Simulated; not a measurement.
Lu2Cr2C3: single-point calculation (part 2 of 2)

Lu2Cr2C3 (C2/m, 7 atoms in the cell); DFT r2SCAN, scalar-relativistic, plane waves, PAW, spin-polarised; cutoff 500 eV, 6×6×4 k-mesh, Gaussian smearing of 0.1 eV, collinear spins. The structure derives from a Materials Project entry.

Geometry of the input (Å; fractional positions):
```
5.2108  -1.6554  0.0000
5.2108  1.6554  0.0000
-1.5208  0.0000  5.1918
C  0.2820  0.2820  0.2363
C  0.7180  0.7180  0.7637
C  0.0000  0.0000  0.0000
Cr 0.8454  0.8454  0.1183
Cr 0.1546  0.1546  0.8817
Lu 0.6081  0.6081  0.3150
Lu 0.3919  0.3919  0.6850
```

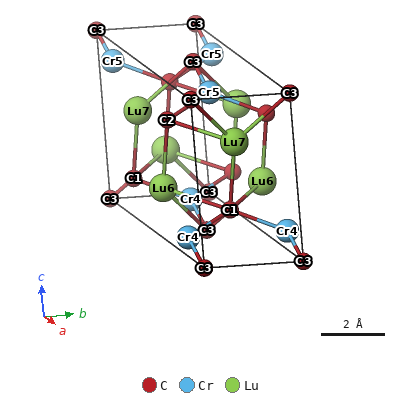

Fig. 1: The structure as given in the input (ball-and-stick view of the cell 2 times as large as that of the calculation, set on its symmetry axes, seen slightly off an axis; atoms are numbered from 1 in the order of the input). An atom can appear more than once, as a periodic image.

What the program printed, continued
```
SCF iter   1: F=-36884.578759 eV  HF=-37031.347004 eV  |F-HF|=1.47e2  |Δ(HF+E_count)|=         —  Δρ=2.55e-1 (↑2.55e-1 ↓1.03e-1)  dr2=1.59e2  dr2_τ=1.29e0  dr2_m=6.10e0  M=0.658 μB ∫|m|=1.031 μB  β_m=0.30  ethr=3.10e-3  ⟨swp⟩=5.1  Hψ=21979  notcnv=0
preconditioner: auto → Kerker (q_TF=auto, 2.730 Å⁻¹)  [metal: Δε(μ)=0.006 eV  Ē_g=14.601 eV  σ=0.100 eV  W_gap=0.03  n_scr=36 (ndim 8)  ℏωp=32.8 eV  f_vac=0.000  D(μ)=2.49/eV (n_scr^D=16)]
spin=Collinear: Kerker preconditioning applied to the charge; magnetization (m = ρ↑ − ρ↓) channel mixes plain (no charge-response kernel on spin).
SCF iter   2: F=-37005.408673 eV  HF=-37010.661293 eV  |F-HF|=5.25e0  |Δ(HF+E_count)|=    2.07e1  Δρ=4.94e-2 (↑4.94e-2 ↓3.45e-2)  dr2=7.21e0  dr2_τ=1.79e-1  dr2_m=4.30e-1  M=1.966 μB ∫|m|=2.624 μB  β_m=0.30  ethr=3.10e-3  ⟨swp⟩=5.3  Hψ=14154  notcnv=0  defer=498  κ⁻¹=1.0e0(r=1)
SCF iter   3: F=-37009.868382 eV  HF=-37010.161712 eV  |F-HF|=2.93e-1  |Δ(HF+E_count)|=   5.00e-1  Δρ=3.33e-2 (↑1.89e-2 ↓3.33e-2)  dr2=9.94e-1  dr2_τ=5.23e-2  dr2_m=1.95e-1  M=1.802 μB ∫|m|=2.661 μB  β_m=1.00  ethr=3.10e-3  ⟨swp⟩=3.4  Hψ=8657  notcnv=0  defer=497  κ⁻¹=2.5e-3(r=2)
SCF iter   4: F=-37009.715575 eV  HF=-37010.337050 eV  |F-HF|=6.21e-1  |Δ(HF+E_count)|=   1.75e-1  Δρ=1.68e-2 (↑1.68e-2 ↓1.07e-2)  dr2=8.93e-1  dr2_τ=5.51e-3  dr2_m=2.61e-2  M=1.610 μB ∫|m|=2.544 μB  β_m=0.30  ethr=1.10e-3  ⟨swp⟩=4.2  Hψ=11527  notcnv=0  defer=493  κ⁻¹=1.5e-3(r=3)
SCF iter   5: F=-37010.313988 eV  HF=-37010.428613 eV  |F-HF|=1.15e-1  |Δ(HF+E_count)|=   9.16e-2  Δρ=1.16e-2 (↑5.90e-3 ↓1.16e-2)  dr2=2.51e-1  dr2_τ=6.55e-3  dr2_m=1.80e-2  M=1.483 μB ∫|m|=2.543 μB  β_m=1.20  ethr=9.92e-4  ⟨swp⟩=3.7  Hψ=10315  notcnv=0  defer=488
Mixer restart at iter 5: flushing history
spin-set hold released at iteration 5 (site moments contracting): the magnetisation degrees of freedom join the quasi-Newton model from the next iteration; the mixer history was flushed
SCF iter   6: F=-37010.436971 eV  HF=-37010.434977 eV  |F-HF|=1.99e-3  |Δ(HF+E_count)|=   6.36e-3  Δρ=4.68e-3 (↑3.50e-3 ↓4.68e-3)  dr2=5.36e-2  dr2_τ=5.27e-4  dr2_m=1.42e-3  M=1.415 μB ∫|m|=2.474 μB  β_m=1.20  ethr=2.79e-4  ⟨swp⟩=2.1  Hψ=7473  notcnv=0  defer=492  κ⁻¹=1.0e0(r=1)
SCF iter   7: F=-37010.451400 eV  HF=-37010.446768 eV  |F-HF|=4.63e-3  |Δ(HF+E_count)|=   1.18e-2  Δρ=3.44e-3 (↑2.44e-3 ↓3.44e-3)  dr2=3.02e-2  dr2_τ=2.48e-4  dr2_m=1.08e-3  M=1.363 μB ∫|m|=2.378 μB  β_m=1.20  ethr=5.96e-5  ⟨swp⟩=2.1  Hψ=8194  notcnv=0  defer=492  κ⁻¹=2.6e-2(r=2)
SCF iter   8: F=-37010.466725 eV  HF=-37010.460476 eV  |F-HF|=6.25e-3  |Δ(HF+E_count)|=   1.37e-2  Δρ=1.59e-3 (↑1.59e-3 ↓1.42e-3)  dr2=8.30e-3  dr2_τ=5.38e-5  dr2_m=5.14e-4  M=1.279 μB ∫|m|=2.204 μB  β_m=1.20  ethr=3.35e-5  ⟨swp⟩=2.0  Hψ=9712  notcnv=0  defer=492  κ⁻¹=4.3e-3(r=3)
SCF iter   9: F=-37010.472673 eV  HF=-37010.471803 eV  |F-HF|=8.71e-4  |Δ(HF+E_count)|=   1.13e-2  Δρ=1.62e-3 (↑1.62e-3 ↓5.67e-4)  dr2=3.92e-3  dr2_τ=4.13e-5  dr2_m=3.40e-4  M=1.197 μB ∫|m|=1.990 μB  β_m=1.20  ethr=9.23e-6  ⟨swp⟩=2.3  Hψ=10293  notcnv=0  defer=485  κ⁻¹=8.8e-4(r=4)
SCF iter  10: F=-37010.474835 eV  HF=-37010.472638 eV  |F-HF|=2.20e-3  |Δ(HF+E_count)|=   8.35e-4  Δρ=7.65e-4 (↑7.65e-4 ↓3.53e-4)  dr2=7.84e-4  dr2_τ=9.68e-6  dr2_m=9.05e-5  M=1.187 μB ∫|m|=1.973 μB  β_m=1.20  ethr=4.35e-6  ⟨swp⟩=1.6  Hψ=6668  notcnv=0  defer=479  κ⁻¹=8.0e-4(r=5)
SCF iter  11: F=-37010.475762 eV  HF=-37010.474885 eV  |F-HF|=8.77e-4  |Δ(HF+E_count)|=   2.25e-3  Δρ=5.63e-4 (↑5.63e-4 ↓3.09e-4)  dr2=3.77e-4  dr2_τ=7.42e-6  dr2_m=5.83e-5  M=1.159 μB ∫|m|=1.913 μB  β_m=1.20  ethr=8.72e-7  ⟨swp⟩=2.1  Hψ=9572  notcnv=0  defer=476  κ⁻¹=2.8e-4(r=6)
SCF iter  12: F=-37010.476095 eV  HF=-37010.475532 eV  |F-HF|=5.63e-4  |Δ(HF+E_count)|=   6.47e-4  Δρ=3.57e-4 (↑3.57e-4 ↓2.80e-4)  dr2=1.31e-4  dr2_τ=3.30e-6  dr2_m=4.22e-5  M=1.149 μB ∫|m|=1.893 μB  β_m=1.20  ethr=4.18e-7  ⟨swp⟩=2.1  Hψ=8720  notcnv=0  defer=476  κ⁻¹=8.6e-5(r=7)
SCF iter  13: F=-37010.476546 eV  HF=-37010.476499 eV  |F-HF|=4.68e-5  |Δ(HF+E_count)|=   9.67e-4  Δρ=2.50e-4 (↑1.29e-4 ↓2.50e-4)  dr2=8.56e-5  dr2_τ=1.46e-6  dr2_m=1.05e-5  M=1.123 μB ∫|m|=1.829 μB  β_m=1.20  ethr=1.46e-7  ⟨swp⟩=3.0  Hψ=11833  notcnv=0  defer=476  κ⁻¹=1.8e-5(r=8)
SCF iter  14: F=-37010.476636 eV  HF=-37010.476583 eV  |F-HF|=5.26e-5  |Δ(HF+E_count)|=   8.42e-5  Δρ=1.52e-4 (↑8.38e-5 ↓1.52e-4)  dr2=3.19e-5  dr2_τ=4.02e-7  dr2_m=4.13e-6  M=1.117 μB ∫|m|=1.812 μB  β_m=1.20  ethr=9.51e-8  ⟨swp⟩=2.2  Hψ=8738  notcnv=0  defer=476  κ⁻¹=4.8e-5(r=8)
SCF iter  15: F=-37010.476713 eV  HF=-37010.476675 eV  |F-HF|=3.86e-5  |Δ(HF+E_count)|=   9.14e-5  Δρ=9.29e-5 (↑9.29e-5 ↓5.78e-5)  dr2=9.95e-6  dr2_τ=2.14e-7  dr2_m=1.21e-6  M=1.109 μB ∫|m|=1.790 μB  β_m=1.20  ethr=3.54e-8  ⟨swp⟩=3.0  Hψ=9707  notcnv=0  defer=476  κ⁻¹=1.7e-5(r=8)
SCF iter  16: F=-37010.476719 eV  HF=-37010.476691 eV  |F-HF|=2.79e-5  |Δ(HF+E_count)|=   1.61e-5  Δρ=8.21e-5 (↑8.21e-5 ↓4.46e-5)  dr2=6.83e-6  dr2_τ=1.14e-7  dr2_m=1.14e-6  M=1.108 μB ∫|m|=1.788 μB  β_m=1.20  ethr=1.11e-8  ⟨swp⟩=2.1  Hψ=7715  notcnv=0  defer=476  κ⁻¹=1.5e-5(r=8)
SCF iter  17: F=-37010.476739 eV  HF=-37010.476735 eV  |F-HF|=3.67e-6  |Δ(HF+E_count)|=   4.42e-5  Δρ=5.21e-5 (↑5.21e-5 ↓4.08e-5)  dr2=3.32e-6  dr2_τ=8.50e-8  dr2_m=5.05e-7  M=1.103 μB ∫|m|=1.776 μB  β_m=1.20  ethr=7.59e-9  ⟨swp⟩=2.9  Hψ=10166  notcnv=0  defer=476  κ⁻¹=4.5e-5(r=8)
SCF iter  18: F=-37010.476744 eV  HF=-37010.476744 eV  |F-HF|=5.86e-7  |Δ(HF+E_count)|=   8.87e-6  Δρ=1.61e-5 (↑1.61e-5 ↓1.33e-5)  dr2=5.18e-7  dr2_τ=5.65e-9  dr2_m=4.88e-8  M=1.100 μB ∫|m|=1.768 μB  β_m=1.20  ethr=3.69e-9  ⟨swp⟩=3.0  Hψ=9971  notcnv=0  defer=476  κ⁻¹=2.3e-4(r=8)
SCF iter  19: F=-37010.476745 eV  HF=-37010.476744 eV  |F-HF|=5.63e-7  |Δ(HF+E_count)|=   4.49e-7  Δρ=1.14e-5 (↑8.50e-6 ↓1.14e-5)  dr2=1.49e-7  dr2_τ=3.65e-9  dr2_m=2.75e-8  M=1.100 μB ∫|m|=1.767 μB  β_m=1.20  ethr=5.76e-10  ⟨swp⟩=2.0  Hψ=9066  notcnv=0  defer=476  κ⁻¹=1.2e-4(r=8)
SCF iter  20: F=-37010.476745 eV  HF=-37010.476745 eV  |F-HF|=1.37e-7  |Δ(HF+E_count)|=   8.66e-7  Δρ=4.53e-6 (↑4.41e-6 ↓4.53e-6)  dr2=5.37e-8  dr2_τ=6.08e-10  dr2_m=1.20e-9  M=1.099 μB ∫|m|=1.765 μB  β_m=1.20  ethr=1.11e-10  ⟨swp⟩=14.5  Hψ=34341  notcnv=0  κ⁻¹=5.2e-5(r=8)
iter 21 did not close the SCF: its close was put off for a magnetic moment that had not settled (scf_convergence_deferred on its scf_iter line)
SCF iter  21: F=-37010.476745 eV  HF=-37010.476745 eV  |F-HF|=3.98e-8  |Δ(HF+E_count)|=   1.05e-7  Δρ=5.52e-6 (↑5.52e-6 ↓4.35e-6)  dr2=3.56e-8  dr2_τ=7.98e-10  dr2_m=1.19e-8  M=1.099 μB ∫|m|=1.765 μB  β_m=1.20  ethr=5.97e-11  ⟨swp⟩=4.0  Hψ=18446  notcnv=0  κ⁻¹=1.0e-4(r=8)
SCF iter  22: F=-37010.476745 eV  HF=-37010.476745 eV  |F-HF|=4.18e-9  |Δ(HF+E_count)|=   8.76e-8  Δρ=2.26e-6 (↑2.26e-6 ↓2.09e-6)  dr2=1.77e-8  dr2_τ=1.54e-10  dr2_m=5.53e-10  M=1.099 μB ∫|m|=1.764 μB  ethr=3.95e-11  ⟨swp⟩=3.3  Hψ=24052  notcnv=0
SCF 1 converged in 22 iterations: F = -37010.476745 eV  dr2 = 1.77e-8
  greatest PAW one-centre occupation: 1.000 electrons in one spin orbital (limit 2), on the Cr atom at site 4 (counted from 0), in its partial waves of l = 0
this state was not tested for a lower state beside it, because the mixer in use, unlike msr1, does not test its closes by its own steps (another_mixer; see scf.mixing.algorithm and scf.lower_state_search)
SCF converged after 22 iterations
Magnetization: 1.0988 μB (45.5494 up, 44.4506 down)
Absolute magnetization: 1.7650 μB (∫|ρ↑−ρ↓|, with the PAW one-centre terms)
Spin contamination: 0.0797 ħ² per cell (⟨S²⟩ above its minimum at these occupations)
Per-site moments (μB) at R_I (Å): [(-0.06054052022135137, 0.8062321805795374), (-0.060540520221351375, 0.8062321805795375), (-0.06701940681195714, 0.7811825076405958), (0.5538877988422649, 0.7811825076405962), (0.5538877988422649, 0.7811825076405958), (-0.006727387494355735, 0.979756177383734), (-0.006727387494355852, 0.9797561773837342)]
Free energy (F): -37010.476745 eV
Harris-Foulkes:  -37010.476745 eV  (|F-HF|=4.18e-9)
Internal energy: -37010.465436 eV  (E = F + TS)
E sigma→0 (E₀):  -37010.471091 eV
Entropy (-TS):   -0.011309 eV (-1.616 meV/atom)
Fermi energy:    16.259745 eV
--- Per-component energies (eV) ---
  E_band       = -194.842072
  E_kinetic    = 1797.941478
  E_local      = -15685.899730  (includes V_loc(G=0)·N_el)
  E_nonlocal   = 1372.544343
  E_hartree    = 6612.875530
  E_xc         = -851.207449
  E_vxc        = -1187.066416  (∫ρ·V_xc dr)
  E_paw        = -17471.691925  (= ΣΔE_a)
  E_vpaw       = 214.535069  (= ΣTr[D̂ρ^β])
  E_aug_tail   = 0.000472  (compensation charges beyond the density's cutoff)
  E_vtau       = 67.360981  (kinetic-family band-sum trace: ∫τ·v_τ [+ j·A + Jᵃ·Aᵃ] dr)
  E_ewald      = -12785.764224
  E_core_change = 0.736070  (= ΣΔE_core)
  E_smearing   = -0.011309  (= −TS)
  E_closure    = 0.000000  (closes the sum)
  Σ components = -37010.476745   (vs F -37010.476745, Δ=0.00e0)
--- Forces (eV/Å), atoms counted from 1 ---
  atom   1  C      0.00909865    -0.00000000    -0.14545328
  atom   2  C     -0.00909865     0.00000000     0.14545328
  atom   3  C      0.00000000     0.00000000    -0.00000000
  atom   4  Cr    -0.04613299    -0.00000000    -0.09301786
  atom   5  Cr     0.04613299     0.00000000     0.09301786
  atom   6  Lu     0.02428826     0.00000000     0.02733601
  atom   7  Lu    -0.02428826    -0.00000000    -0.02733601
  max |Σ_I F_I| component: 3.12e-17 eV/Å
--- Stress (GPa, compression-positive) ---
       -1.930048       0.000000      -0.089690
        0.000000      -2.049027      -0.000000
       -0.089674      -0.000000      -2.134280
  P = ⅓ Tr σ = -2.0378 GPa (-20.378 kbar)
--- Band table (eV; the first three rows and the last of 94) ---
  k-point 0 ↑: bands = ["-58.8122", "-58.7651", "-40.9813", "-40.9611", "-29.1577", "-29.0869", "-28.9607", "-28.8753", "-28.8308", "-28.7711", "-11.2568", "-11.1746", "-11.0903", "-10.9124", "-10.9061", "-10.8996", "3.1067", "5.1730", "5.8112", "10.3717", "11.2098", "11.5806", "11.6838", "11.7028", "11.7393", "11.7588", "11.7785", "11.7879", "11.8301", "11.8402", "11.8482", "11.8618", "11.8704", "11.8715", "11.8835", "12.1387", "12.2239", "12.5665", "12.8879", "12.9157", "13.1851", "14.6815", "14.8553", "15.1251", "16.0036", "16.8671", "17.0883", "17.5916", "17.9146", "17.9189", "18.6035", "19.7967", "20.3338", "20.8730", "21.1947", "21.4368", "21.6612"]
  k-point 1 ↑: bands = ["-58.8122", "-58.7651", "-40.9795", "-40.9630", "-29.1576", "-29.0868", "-28.9607", "-28.8750", "-28.8307", "-28.7712", "-11.2534", "-11.1509", "-11.0847", "-10.9420", "-10.9259", "-10.8929", "3.3936", "5.0138", "5.6407", "10.3937", "11.3334", "11.5681", "11.6424", "11.7042", "11.7135", "11.7443", "11.7823", "11.7918", "11.8280", "11.8389", "11.8521", "11.8581", "11.8835", "11.8899", "11.9195", "12.2210", "12.2864", "12.5617", "12.5898", "12.9927", "13.0967", "14.5289", "15.2359", "15.2790", "16.0308", "16.5741", "16.7813", "17.4911", "17.5039", "17.9990", "18.7807", "19.9427", "20.3127", "20.7931", "21.2504", "21.8683", "22.1047"]
  k-point 2 ↑: bands = ["-58.8122", "-58.7651", "-40.9770", "-40.9656", "-29.1575", "-29.0867", "-28.9607", "-28.8748", "-28.8307", "-28.7712", "-11.2538", "-11.1165", "-11.0442", "-11.0261", "-10.9327", "-10.8864", "3.8097", "4.7748", "5.4073", "10.4614", "11.4438", "11.4549", "11.6125", "11.7079", "11.7391", "11.7447", "11.8016", "11.8157", "11.8160", "11.8186", "11.8383", "11.8449", "11.8861", "11.8972", "11.9558", "12.2674", "12.4231", "12.4273", "12.6256", "12.9606", "13.0888", "14.2818", "15.2556", "15.6990", "16.0672", "16.3179", "16.3811", "17.4028", "17.5806", "17.7980", "18.7768", "20.2802", "20.6570", "20.7948", "21.4614", "21.5148", "22.4691"]
  k-point 46 ↓: bands = ["-57.8925", "-57.8436", "-40.9815", "-40.9734", "-28.1997", "-28.1573", "-28.1103", "-28.0210", "-27.8957", "-27.8065", "-11.2696", "-11.2477", "-11.0709", "-10.9349", "-10.9016", "-10.8790", "4.1903", "4.5172", "5.2146", "10.5460", "11.1516", "11.5019", "11.6038", "11.6934", "11.7131", "11.7494", "11.7631", "11.8241", "11.8394", "11.8417", "11.8547", "11.8628", "11.8771", "11.8787", "11.9780", "12.2187", "12.4443", "12.6595", "12.6783", "12.7320", "14.3000", "14.4499", "15.7023", "15.7905", "15.9754", "17.0564", "17.2131", "17.3413", "18.7887", "19.1112", "19.5619", "20.0211", "20.2500", "20.9970", "21.1232", "21.5473", "22.2421"]
--- Löwdin populations: 7 sites ---
  site symbol       q [e]    m [muB]
     0      C      4.6709    -0.0990
     1      C      4.6709    -0.0990
     2      C      4.6545    -0.1053
     3     Cr     13.3973     0.7199
     4     Cr     13.3973     0.7199
     5     Lu     24.4902    -0.0196
     6     Lu     24.4902    -0.0196
  spilling = 0.002540 (of n_electrons = 90.000000)
```

File populations.tsv
```
# site	symbol	l	j	q_up	q_dn
# orbitals = lowdin
# n_electrons = 90.000000
# spilling = 0.002540
# projection_atom_Lu: [Kr 4d10] 4f14 5s2 5p6 5d1 6s2
0	C	0_2S	-	0.658134	0.664906
0	C	1_2P	-	1.627825	1.720049
1	C	0_2S	-	0.658134	0.664906
1	C	1_2P	-	1.627825	1.720049
2	C	0_2S	-	0.639424	0.642376
2	C	1_2P	-	1.635128	1.737521
3	Cr	0_3S	-	0.989980	0.990155
3	Cr	0_4S	-	0.213456	0.204279
3	Cr	1_3P	-	2.987739	2.988198
3	Cr	2_3D	-	2.867446	2.156086
4	Cr	0_3S	-	0.989980	0.990155
4	Cr	0_4S	-	0.213456	0.204279
4	Cr	1_3P	-	2.987739	2.988198
4	Cr	2_3D	-	2.867446	2.156086
5	Lu	0_5S	-	0.986394	0.986392
5	Lu	0_6S	-	0.203334	0.209092
5	Lu	1_5P	-	2.987217	2.987935
5	Lu	2_5D	-	1.069094	1.082042
5	Lu	3_4F	-	6.989272	6.989469
6	Lu	0_5S	-	0.986394	0.986392
6	Lu	0_6S	-	0.203334	0.209092
6	Lu	1_5P	-	2.987217	2.987935
6	Lu	2_5D	-	1.069094	1.082042
6	Lu	3_4F	-	6.989272	6.989469
```

Key numbers

```json
{"quantity": "outcome", "value": "converged"}
{"quantity": "space group (tolerance 0.01 Å)", "value": "C2/m (12)"}
{"quantity": "electrons treated", "value": "90"}
{"quantity": "free energy", "value": "−37010.4767 eV"}
{"quantity": "Fermi energy", "value": "16.260 eV"}
{"quantity": "gap on the k-point mesh", "value": "none (metallic)"}
{"quantity": "net moment of the cell", "value": "1.10 μB"}
{"quantity": "integrated absolute moment", "value": "1.77 μB"}
{"quantity": "pressure", "value": "−2.04 GPa"}
{"quantity": "largest force (length of the vector)", "value": "0.146 eV/Å"}
{"quantity": "hardware", "value": "8 threads of Arm Neoverse V2, 24 GiB of memory available, shared host"}
{"quantity": "wall time", "value": "23 s (CPU time 3 min)"}
{"quantity": "peak memory", "value": "1.1 GiB"}
```

Remarks

The electronic state found may not be the lowest one. Warnings of the run: no lower state was ruled out.
